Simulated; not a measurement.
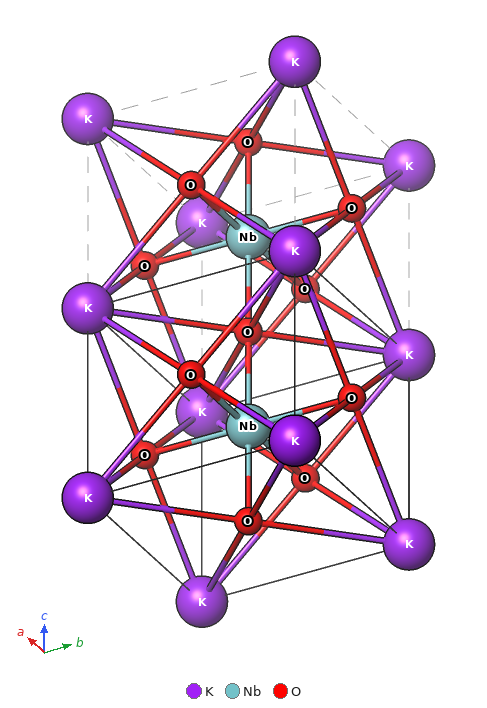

The figure gives a ball-and-stick picture of the atoms, viewed from a general direction. The structure is repeated 1×1×2 times; solid lines mark one simulation cell.

Input deck:
```yaml
crystal:
  lattice:
    - [4.3515174024, 0.0, 0.0]
    - [0.0, 4.3515174024, 0.0]
    - [0.0, 0.0, 4.02918278]
  atoms:
    - { symbol: K, position: [0.0, 0.0, 0.0] }
    - { symbol: Nb, position: [0.5, 0.5, 0.5] }
    - { symbol: O, position: [0.0, 0.5, 0.5] }
    - { symbol: O, position: [0.5, 0.0, 0.5] }
    - { symbol: O, position: [0.5, 0.5, 0.0] }
basis:
  ecutwfc: 420
kpoints:
  mp_grid: { grid: [8, 8, 8] }
hamiltonian:
  xc: pbesol
scf:
  occupations: { method: gaussian, width: 0.05 }
output:
  forces: true
  stress: true
  eigenvalues: true
```
Run as:
```sh
dft run input.yaml --threads 1 --pin off --max-ram 1228MiB --backend cpu --events-out ev --progress --plain --runs-dir out
```

Computational set-up: unnamed code, DFT PBEsol, scalar-relativistic, plane waves, PAW, a plane-wave cutoff of 420 eV, an 8×8×8 sampling of the Brillouin zone, Gaussian smearing of 0.05 eV, no spin polarisation.

**Metal or not?**

A semiconductor at this level, with a gap of 1.06 eV on the k-mesh (the true edges may lie between mesh points, so the gap can be somewhat smaller).

**Under what pressure is the structure?**

The computed pressure is -21.9 GPa (stretched: it would shrink). The stress isn't hydrostatic: its largest component is 26.3 GPa in size.

It derives from a structure listed in the Materials Project. The cell was then strained or its atoms displaced on purpose. It was run through an electronic-structure code as a DFT input.

At this level of theory the cell isn't at rest (stretched, at -22 GPa), so its distances can differ from those at equilibrium, the more so the softer the solid.

The PBEsol single point behind this (5 atoms in its input) took 9.6 s on one thread (processor not recorded). The program was a development build.
